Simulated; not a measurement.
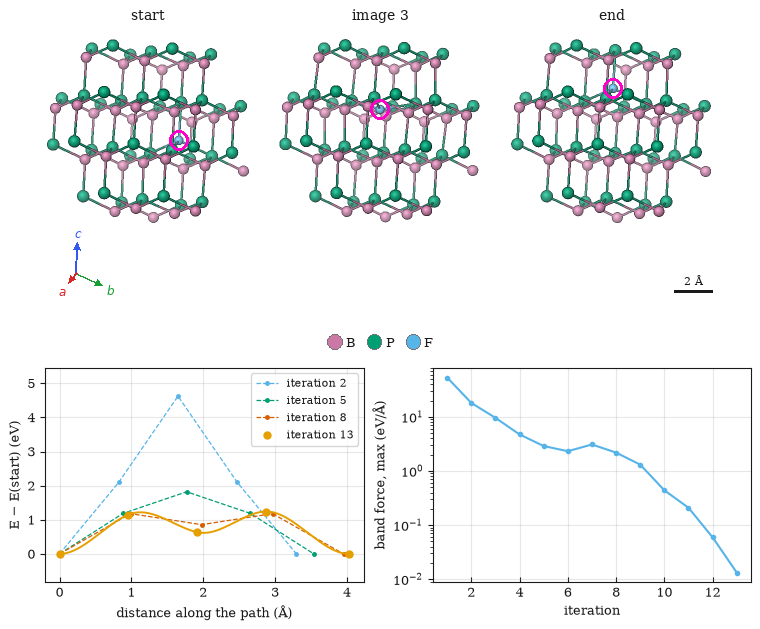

A nudged-elastic-band calculation for a defect cell of composition B16P16F (cell charge −1) (33 atoms in the cell). Images are numbered from 0 (start) to 4 (end). The plot follows the band through its iterations. The picture is a ball-and-stick view of the atoms within 5.8 Å of the middle of the path, seen slightly off an axis. The moving atom is ringed, with any periodic copies. Bonds to atoms that aren't drawn are left out.

Level of theory: DFT PBE, scalar-relativistic, plane waves, PAW. Settings: plane-wave cutoff 420 eV; k-point mesh 2 × 2 × 2; Gaussian smearing 0.02 eV; 3 movable images; climbing image.

Judge this run.

The run is converged, with reservations. The band converged in 13 iterations. The largest component of the band force went from 53 to 0.013 eV/Å. The climbing image converged on the top of the path. Its curvatures weren't checked. The first iteration put the highest image at 11.67 eV. The barrier is about 1.24 eV in both directions, with image 3 at the top; the ends have the same energy. The profile has 2 maxima (images 1, 3) with a dip at image 2 (+0.63 eV), so the process runs in steps.

Limits of the set-up: the periodic images lie only 7.9 Å apart, so the values are limited by the cell's size; the cell is charged, on a uniform background, and energies carry no finite-size correction.

The run took 3.9 min on 4 threads of Arm Neoverse V2, on a shared host, peak memory 1.5 GiB.
